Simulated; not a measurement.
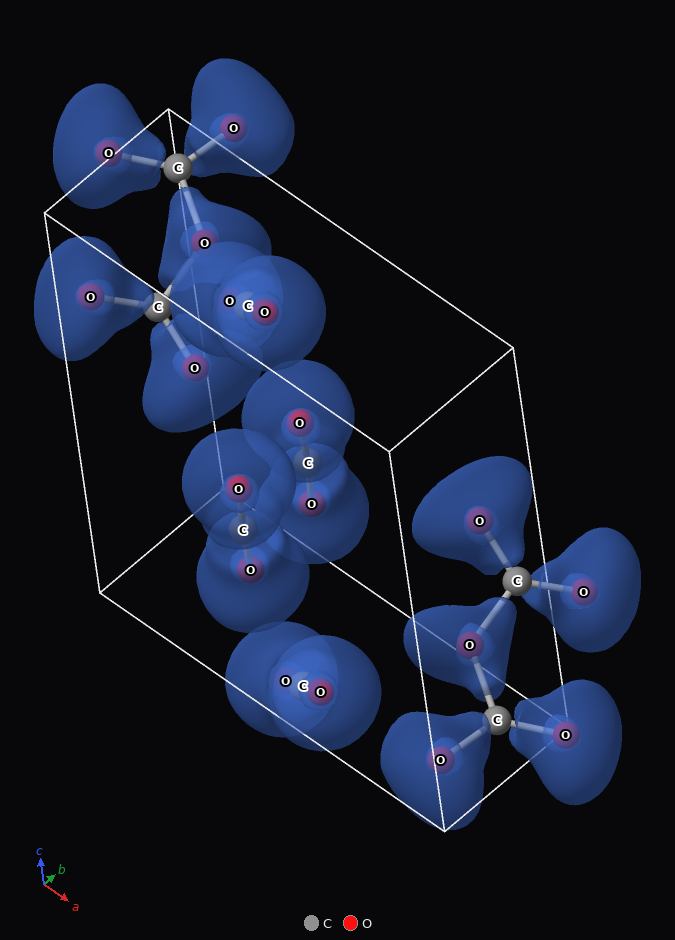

Figure. C₇O₁₆ (cell charge −4, with a compensating background) (cell with a defect). Isosurface of the electron localisation function at 0.65 (blue), seen slightly off an axis. Core shells and regions of very low density are left out. Sticks mark near contacts.

The calculation used an electronic-structure code, DFT PBE+D3(BJ), scalar-relativistic, plane waves, PAW.

Core electrons are frozen (PAW), and the valence fields are smoothed inside the atomic spheres.

### Identify the bonds, lone pairs and shells in this picture.

At this value the surface marks out 16 regions on O in which the atom's valence shell and bonds are merged, counted in one cell of 23 atoms. Regions shared between cells count once. Along the contacts the grid gives the following. C–O (1.17 Å): the ELF peaks at about 0.85 between the atoms (inside overlapping PAW spheres, so only a guide): a short, multiple covalent bond. C–O (1.24 Å): the ELF peaks at about 0.85 between the atoms (inside overlapping PAW spheres, so only a guide) (a shared but strongly polarised pair).

### Does the calculation make it a metal, or give it a gap?

It is gapped, with a Kohn–Sham gap of 4.1 eV at the computed k-points (the band edges may lie off the mesh, which would make the gap smaller).

Run time: the PBE+D3(BJ) relaxation behind this (23 atoms in its input) needed 14 min on 4 threads of Arm Neoverse V1, with a peak memory of 1.6 GiB. Command: `dft run input.yaml --threads 4 --pin off --max-ram 9216MiB --backend cpu --events-out ev --progress --plain --runs-dir out`. The host was shared with other jobs. The program was a development build.
